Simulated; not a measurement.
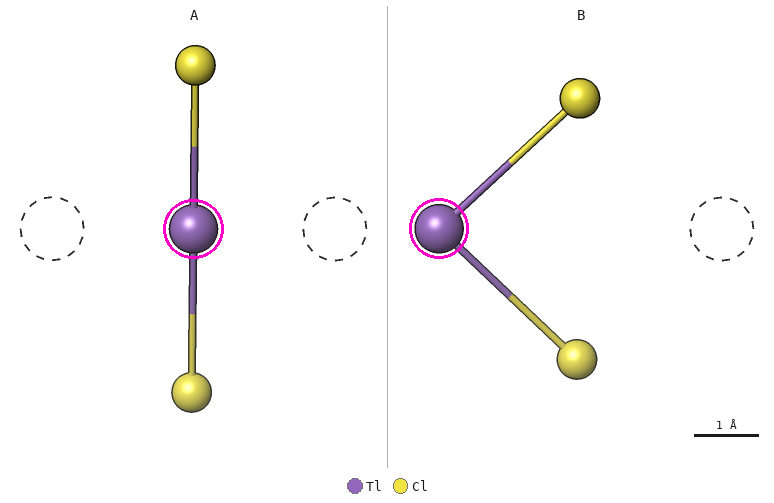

A vacancy jump of thallium in TlCl (Fm-3m phase), in a cell of charge −1 (on a uniform background) with 15 atoms, whose images lie 9.0 Å apart. One frame is the relaxed vacancy; in the other the neighbouring Tl atom (ringed) was set half-way along its jump of 4.48 Å and all atoms were relaxed in the symmetry of that start. Dashed circles mark empty sites. The picture is a ball-and-stick view of the slice 3.8 Å thick through the jump, out to 4.6 Å from its middle, seen across the jump.

Level of theory: DFT PBEsol, scalar-relativistic, plane waves, PAW. (plane-wave cutoff 420 eV; k-point mesh 4 × 4 × 4; occupations gaussian; smearing width 0.05 eV; no spin polarisation; atoms relaxed in a fixed cell; force threshold 0.02 eV/Å).

Q: Which frame is the half-way one, and how far apart are the two in energy?

A: Frame A is the half-way start after relaxation. It lies 0.58 eV above the relaxed vacancy. The atom stays half-way, on the straight line. The symmetry of the start was kept and can hold it there, so for a path with one hump at the middle this is the barrier or an upper bound to it. There it has 2 Cl as nearest neighbours, the closest at 2.84 Å. The gap on the mesh is 1.96 eV with the relaxed vacancy and 2.11 eV half-way.

Limits of the set-up: the cell is charged, on a uniform background, and energies carry no finite-size correction.

Timing: of two of the runs behind this (PBEsol relaxation; inputs of 15 atoms), the shorter took 26 s of wall time and the longer 1.8 min, on 4 threads of Arm Neoverse V1. Launch command: `dft run input.yaml --threads 4 --pin off --max-ram 9216MiB --backend cpu --events-out ev --progress --plain --runs-dir out`. The hosts were shared, so the times are rough. The program was a development build.
